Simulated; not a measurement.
System: BaTiO₃, space group R3m (No. 160).

Starting cell:
```xyz
5
Lattice="2.8401 1.6397 2.3314 -2.8401 1.6397 2.3314 0.0000 -3.2794 2.3314" Properties=species:S:1:pos:R:3 pbc="T T T"
Ba    0.0000    0.0000    0.0195
Ti    0.0000    0.0000    3.6108
O     0.0000   -1.6082    4.5688
O    -1.3928    0.8041    4.5688
O     1.3928    0.8041    4.5688
```

Computed with an electronic-structure code: all atoms of one element of a crystal moved along a line, all else fixed, by plane-wave density functional theory with PAW datasets, free energies less that of the undisturbed cell; scalar-relativistic. Level: r2SCAN, no spin polarisation.

wave cutoff 500 eV; k mesh 6×6×6; occupations Gaussian; smearing width 0.05 eV; k shift (0, 0, 0) (mesh steps); start relaxed; moved element Ba; direction (0, 0, −1) (Cartesian unit vector).

Predict the energy change and force along the direction (sum over moved atoms) against displacement. The displacement takes the values −0.200, −0.150, −0.100, −0.050, 0.000, 0.050, 0.100, 0.150, 0.175, 0.200 Å.

The energy rises on both sides of the starting structure, which is therefore the lowest of these points. The energy change is 0.1339 eV/cell at displacement −0.200 Å and 0.1243 eV/cell at 0.200 Å; the lowest computed point is at displacement 0.000 Å (0.0000 eV/cell). The force along the direction (sum over moved atoms) falls from 1.41 eV/Å at displacement −0.200 Å to −1.27 eV/Å at 0.200 Å, and changes sign near 0.000 Å. The harmonic force constant k (E = k x²/2 near the start) is 6.22 eV/Å².

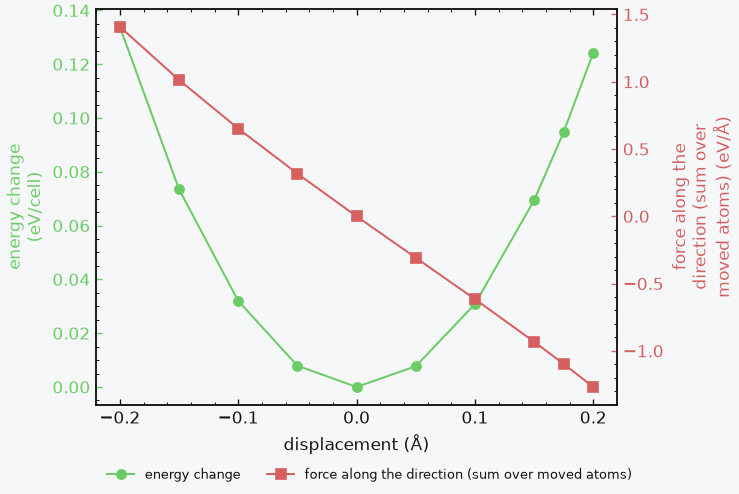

Run times: 9 of the runs behind this (r2SCAN single point; inputs of 5 atoms) needed 5.6 to 6.9 s of wall time each (median 5.8 s), on one thread of Intel Xeon 6975P-C (Granite Rapids). Launch command: `dft run input.yaml --threads 1 --pin off --max-ram 2560MiB --backend cpu --events-out ev --progress --plain --runs-dir out`. The hosts were shared with other jobs. The program was a development build.
